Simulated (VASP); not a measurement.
SnS₂ (space group P-3m1, No. 164). Coordinates: an entry of the Crystallography Open Database, as set up for an electronic-structure calculation.

```xyz
3
Lattice="3.6390 0.0000 0.0000 -1.8195 3.1515 0.0000 0.0000 0.0000 5.8680" Properties=species:S:1:pos:R:3 pbc="T T T"
Sn    0.0000    0.0000    0.0000
S     1.8195    1.0505    4.4010
S     0.0000    2.1010    1.4670
```

Describe the stacking along c, with columns A (0, 0), B (1/3, 2/3), C (2/3, 1/3) of the hexagonal mesh.

Sn(A) – S(B) – S(C) (three layers in 5.87 Å).

S layers alone: BC, the hexagonal close-packed type.

Sn: one octahedral site (per hexagonal cell). One of the two gaps between S layers is empty, 2.93 Å wide.

Polytype symbol 1T, the symbol of a layered MX2 polytype (number of slabs in the repeat and lattice).

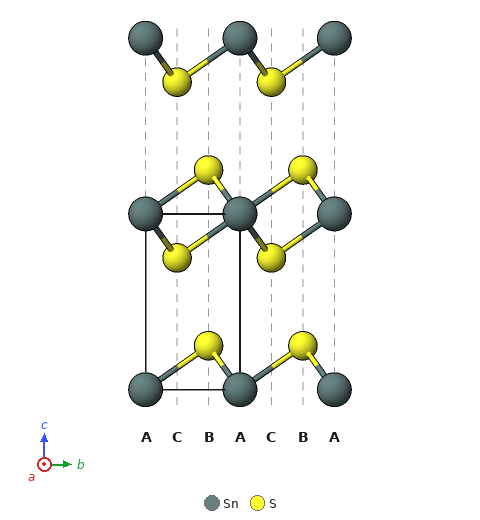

The picture looks along a close-packed row of the hexagonal mesh; c points upwards. The dashed lines mark the three columns A (0, 0), B (1/3, 2/3) and C (2/3, 1/3). The sequence starts with the first layer at or above the cell's origin.

The PBE single point behind this (3 atoms in its input) took 35 s (wall time) on one MPI rank of Intel Xeon Platinum 8488C (Sapphire Rapids). The command was `mpirun -np 1 vasp_std > vasp.out`. The host was shared with other jobs.
